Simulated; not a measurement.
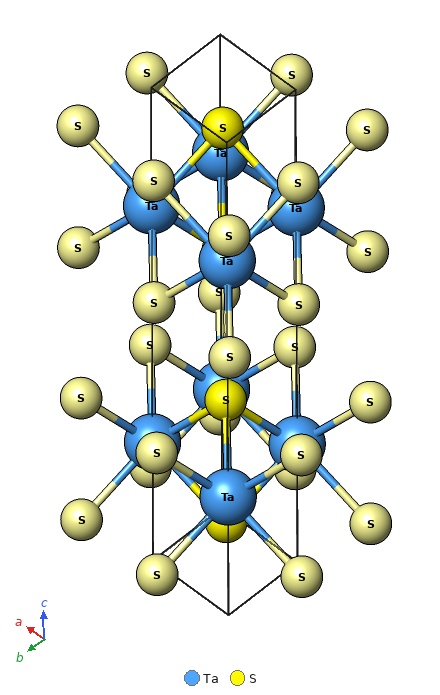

Ball-and-stick representation of a periodic structure, projected from a general direction. One unit cell is outlined, and atoms on its boundary appear in each equivalent place. Periodic images bonded to atoms of the box are shown as well, in fainter colours.

Cell dimensions are a = 3.314 Å, b = 3.285 Å, c = 12.098 Å, α = 89.57°, β = 88.85°, γ = 119.13°.

Bond cut-offs: S–Ta up to 3.08 Å (cut-off distances).

The composition is TaS$_{2}$.

How many neighbours does S have, and of what kind?

Answer. Each S has three Ta in a trigonal pyramidal arrangement at about 2.4 to 2.5 Å.

Give the coordination environment of Ta.

Answer. Six S in a trigonal prismatic arrangement at about 2.4 to 2.5 Å. Some metal-metal contacts may not be counted.

Describe the bonded network.

Answer. The contacts within bonding distance build TaS2 layers parallel to (001).

What is the undistorted parent?

Answer. Strictly the space group is P-1 (No. 2, within 0.01 Å). It is a distorted form of a primitive hexagonal structure, space group P6_3/mmc (No. 194) within 0.45 Å: 2H-NbSe₂ type.

The structure comes from a structure as deposited in the Crystallography Open Database. The cell was then strained or its atoms displaced on purpose. The program was used for an electronic-structure calculation on it.

Cost: the run behind this (6 atoms in its input) needed 1.9 min (wall time) on 2 threads of Arm Neoverse V1, with a peak memory of 1.1 GiB. Launch command: `dft run input.yaml --threads 2 --pin off --max-ram 8192MiB --backend cpu --events-out ev --progress --plain --runs-dir out`. The host was shared with other jobs. The program was a development build.
